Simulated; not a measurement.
**Single-point calculation, with input and output: Ge**

Ge (Fd-3m, 2 atoms in the cell), computed with DFT PBEsol, scalar-relativistic, plane waves, PAW, no spin polarisation.

The structure derives from an entry of the Crystallography Open Database. Figures and captions count atoms from 1; the log counts them from 0 in places.

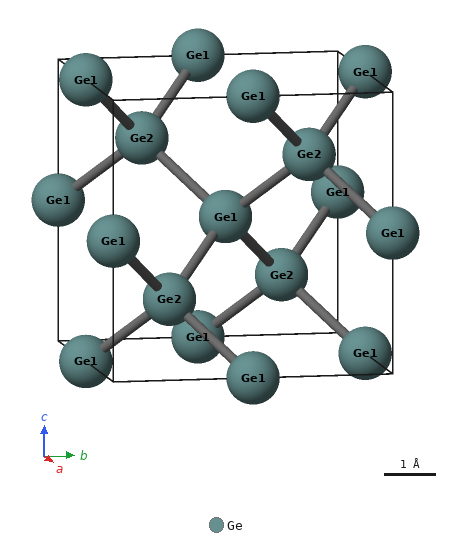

**Figure 1.** The input geometry (ball-and-stick view of the cell 4 times as large as that of the calculation, set on its symmetry axes, seen slightly off an axis; atoms are numbered from 1 in the order of the input). Near neighbours in the crystal (not all of them lie inside the picture): Ge has 4 Ge at 2.46 Å.

**Key numbers**

| quantity | value |
| --- | --- |
| outcome | converged |
| space group (tolerance 0.01 Å) | Fd-3m (227) |
| electrons treated | 28 |
| free energy | −8506.9910 eV |
| Fermi energy | 8.312 eV |
| gap on the k-point mesh | none (metallic) |
| pressure | 0.01 GPa |
| largest force (length of the vector) | under 0.001 eV/Å |
| hardware | 1 thread of Oxide Virtual Turin-like (Zen 5), 32 GiB of memory available, shared host |
| wall time | 2.8 s |
| peak memory | 0.36 GiB |

**The input**
```yaml
crystal:
  lattice:
    - [0.0, 2.8378807269, 2.8378807269]
    - [2.8378807269, 0.0, 2.8378807269]
    - [2.8378807269, 2.8378807269, 0.0]
  atoms:
    - { symbol: Ge, position: [0.5, 0.5, 0.5] }
    - { symbol: Ge, position: [0.75, 0.75, 0.75] }
basis:
  ecutwfc: 420
kpoints:
  mp_grid: { grid: [10, 10, 10] }
hamiltonian:
  xc: pbesol
scf:
  occupations: { method: gaussian, width: 0.15 }
output:
  forces: true
  stress: true
  eigenvalues: true
  write_density: true
  write_potential: true
  elf: true
  volumetric_format: npy
```

Command:
```bash
dft run input.yaml --threads 1 --pin off --max-ram 2560MiB --backend cpu --events-out ev --progress --plain --runs-dir out
```

**The program's output**
```
Engine: dft, x86_64-unknown-linux-gnu
Pseudopotentials: kind: paw
Pseudopotential: Ge, paw, valence charge 14, recommended cutoff 420 eV (normal), Ge.paw
Functional definition: PBEsol
  exchange = pbesol_x
  correlation = pbesol_c
Crystal: 2 atoms, lattice volume = 45.710 Å³
Basis set: ecut = 420 eV, 893 PW (Γ), exchange–correlation on 54×54×54 points (8 copies of the dense FFT grid, shifted against one another)
Bands: 18, of which v1, the nominal top of the filled ones, is band 14 counted from 1 (13 counted from 0)
Symmetry: 48 space group operations
Space group: Fd-3m (ITA 227), of the structure as read, at distance tolerance 3.6e-5 Å
k-points: 47 of 1000
Non-local potential: Ge, projectors of the file, l = 0: 2, l = 1: 2, l = 2: 3, l = 3: 1
PAW form: soft (Blöchl's): semilocal exchange-correlation on the pseudo side does not see the compensation charge
PAW frozen core: Ge, regenerated for the run's functional, and the local potential with it (the file was generated under x = pbe(κ = 0.804, μ = 0.2195149727645171), c = pbe(β = 0.06672455060314922))
PAW one-centre angular grid: Ge, 590 points (default); XC on 64 Gauss nodes
Initial density: superposition of atomic densities (neutral atoms: chi_scale 0, normalization atom), corrected by the library's trained network
Initial wavefunctions: pseudopotential atomic-orbital guess
Functional: x = pbesol(κ = 0.804, μ = 0.12345679012345678), c = pbesol(β = 0.046)
SCF iter   1: F=—  HF=-8506.992362 eV  |F-HF|=—  |Δ(HF+E_count)|=         —  Δρ=2.57e-3  dr2=3.67e-3  ethr=1.77e-3  ⟨swp⟩=5.2  Hψ=3872  notcnv=0
preconditioner: auto → Kerker (q_TF=auto, 2.514 Å⁻¹)  [metal: Δε(μ)=0.095 eV  Ē_g=23.317 eV  σ=0.150 eV  W_gap=0.32  n_scr=14 (ndim 8)  ℏωp=29.1 eV  f_vac=0.077  D(μ)=0.09/eV (n_scr^D=0)]
SCF iter   2: F=—  HF=-8506.991035 eV  |F-HF|=—  |Δ(HF+E_count)|=   1.33e-3  Δρ=1.82e-3  dr2=2.02e-3  ethr=1.31e-5  ⟨swp⟩=1.3  Hψ=1234  notcnv=0
SCF iter   3: F=—  HF=-8506.991123 eV  |F-HF|=—  |Δ(HF+E_count)|=   8.75e-5  Δρ=9.30e-4  dr2=2.18e-4  ethr=7.21e-6  ⟨swp⟩=2.0  Hψ=1505  notcnv=0
SCF iter   4: F=—  HF=-8506.991054 eV  |F-HF|=—  |Δ(HF+E_count)|=   6.86e-5  Δρ=3.92e-4  dr2=1.22e-4  ethr=7.80e-7  ⟨swp⟩=2.0  Hψ=1506  notcnv=0
SCF iter   5: F=—  HF=-8506.991009 eV  |F-HF|=—  |Δ(HF+E_count)|=   4.50e-5  Δρ=2.26e-4  dr2=1.44e-5  ethr=4.37e-7  ⟨swp⟩=2.0  Hψ=1506  notcnv=0
SCF iter   6: F=—  HF=-8506.991024 eV  |F-HF|=—  |Δ(HF+E_count)|=   1.49e-5  Δρ=3.89e-5  dr2=3.25e-7  ethr=5.13e-8  ⟨swp⟩=2.0  Hψ=1507  notcnv=0
SCF iter   7: F=—  HF=-8506.991024 eV  |F-HF|=—  |Δ(HF+E_count)|=   3.49e-7  Δρ=2.02e-5  dr2=7.28e-8  ethr=3.57e-10  ⟨swp⟩=8.5  Hψ=5848  notcnv=0
SCF iter   8: F=-8506.991024 eV  HF=-8506.991024 eV  |F-HF|=1.49e-8  |Δ(HF+E_count)|=   6.13e-8  Δρ=5.64e-6  dr2=5.94e-9  ethr=2.60e-10  ⟨swp⟩=7.0  Hψ=4953  notcnv=0
SCF 1 converged in 8 iterations: F = -8506.991024 eV  dr2 = 5.94e-9
  greatest PAW one-centre occupation: 0.998 electrons in one spin orbital (limit 2), on the Ge atom at site 1 (counted from 0), in its partial waves of l = 2
SCF converged after 8 iterations
Free energy (F): -8506.991024 eV
Harris-Foulkes:  -8506.991024 eV  (|F-HF|=1.49e-8)
Internal energy: -8506.990075 eV  (E = F + TS)
E sigma→0 (E₀):  -8506.990550 eV
Entropy (-TS):   -0.000949 eV (-0.475 meV/atom)
Fermi energy:    8.311747 eV
--- Per-component energies (eV) ---
  E_band       = -305.495335
  E_kinetic    = 222.993727
  E_local      = -4957.870774  (includes V_loc(G=0)·N_el)
  E_nonlocal   = 840.250677
  E_hartree    = 2172.539614
  E_xc         = -149.891352
  E_vxc        = -129.403657  (∫ρ·V_xc dr)
  E_paw        = -3958.208153  (= ΣΔE_a)
  E_vpaw       = -626.551703  (= ΣTr[D̂ρ^β])
  E_aug_tail   = 0.000813  (compensation charges beyond the density's cutoff)
  E_ewald      = -2678.640499
  E_core_change = 1.835872  (= ΣΔE_core)
  E_smearing   = -0.000949  (= −TS)
  E_closure    = -0.000000  (closes the sum)
  Σ components = -8506.991024   (vs F -8506.991024, Δ=0.00e0)
--- Forces (eV/Å), atoms counted from 1 ---
  atom   1  Ge     0.00000000     0.00000000     0.00000000
  atom   2  Ge     0.00000000    -0.00000000    -0.00000000
  max |Σ_I F_I| component: 9.25e-17 eV/Å
--- Stress (GPa, compression-positive) ---
        0.008581      -0.000000       0.000000
       -0.000000       0.008581      -0.000000
        0.000000       0.000000       0.008581
  P = ⅓ Tr σ = 0.0086 GPa (0.086 kbar)
--- Band table (eV; the first three rows and the last of 47) ---
  k-point 0: bands = ["-16.4813", "-16.4813", "-16.4813", "-16.4458", "-16.4458", "-16.2393", "-16.2393", "-16.2393", "-16.2270", "-16.2270", "-4.4069", "8.2127", "8.3160", "8.3160", "8.3160", "10.8382", "10.8382", "10.8382"]
  k-point 1: bands = ["-16.4869", "-16.4869", "-16.4797", "-16.4381", "-16.4381", "-16.2482", "-16.2482", "-16.2412", "-16.2192", "-16.2192", "-4.2856", "6.4146", "8.0872", "8.0872", "9.2543", "11.1439", "11.1439", "11.3963"]
  k-point 2: bands = ["-16.4957", "-16.4957", "-16.4754", "-16.4242", "-16.4242", "-16.2600", "-16.2600", "-16.2461", "-16.2101", "-16.2101", "-3.9288", "4.4956", "7.6491", "7.6491", "9.0782", "11.7020", "11.7020", "12.9476"]
  k-point 46: bands = ["-16.5269", "-16.5269", "-16.3942", "-16.3942", "-16.3393", "-16.3393", "-16.3068", "-16.3068", "-16.1753", "-16.1753", "-0.4619", "-0.4619", "4.4890", "4.4890", "11.6152", "11.6152", "13.9687", "13.9687"]
```

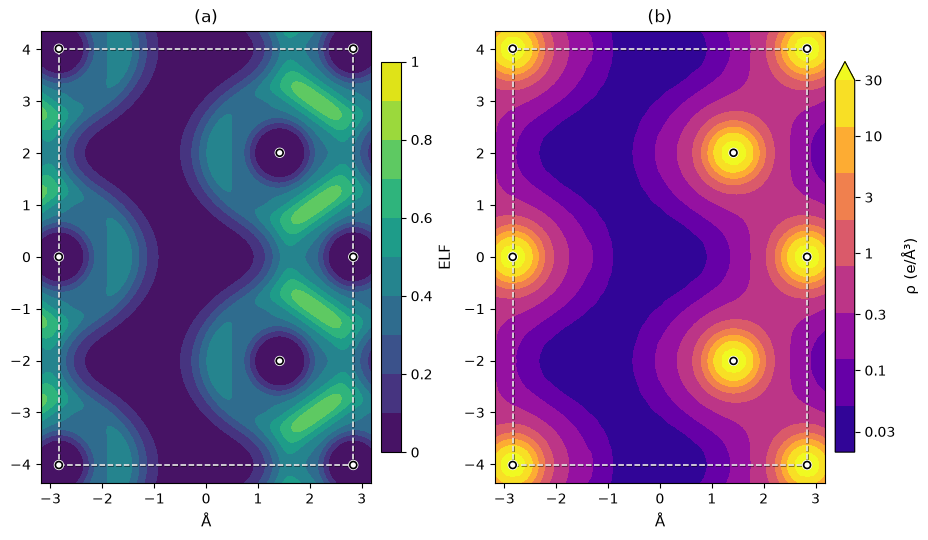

**Figure 2.** (a) ELF; (b) valence pseudo-density on the (110) plane of the conventional cell. Circles mark the nuclei in the plane (Ge). The section cuts through Ge sites. Away from the nuclei the density in this plane falls to 0.02 e/Å³ at its lowest. The fields are those of the smooth PAW valence density.

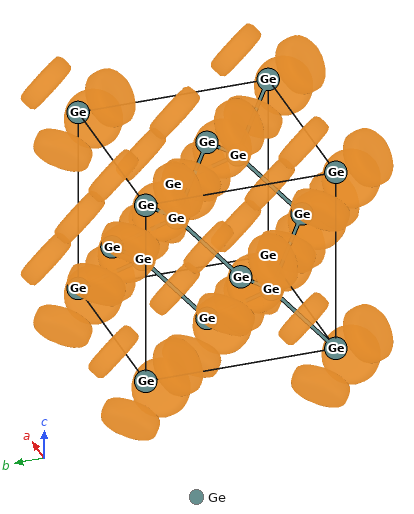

**Figure 3.** Isosurface of the ELF at 0.55 (orange), seen at an oblique angle. Core shells and regions of very low density are left out. Sticks mark near contacts. The outline is the cell set on symmetry axes.

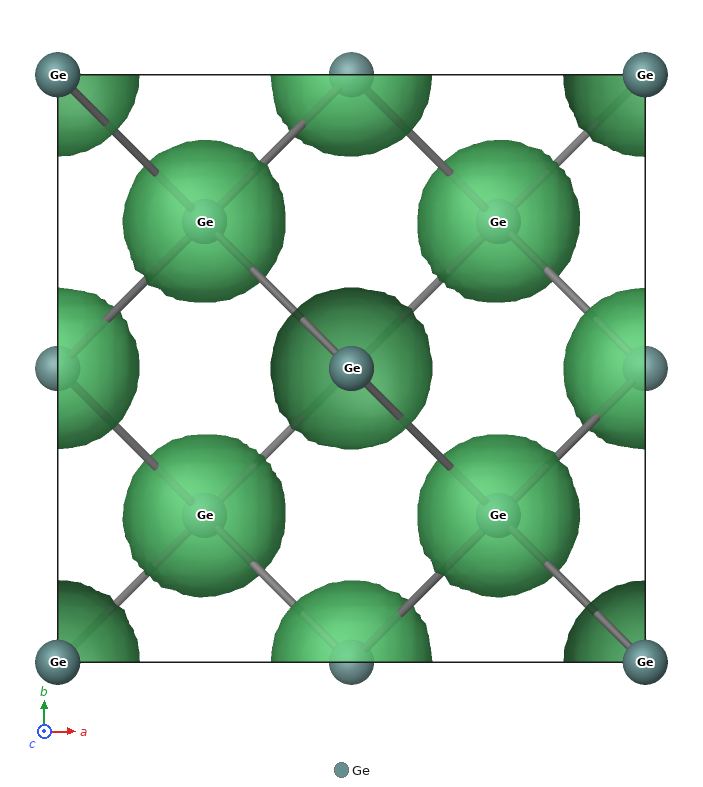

**Figure 4.** Isosurface of the valence electron density at 0.8 e/Å³ (green), seen along the c axis. Sticks mark near contacts. The outline is the cell set on symmetry axes. At this value the density breaks into separate islands; it holds about 70 % of the electrons treated as valence (semicore included). It is pinched off along the Ge–Ge (2.46 Å) contacts. On the grid the lowest density along these lines, outside the cores, is 0.5 e/Å³ (Ge–Ge, 2.46 Å).
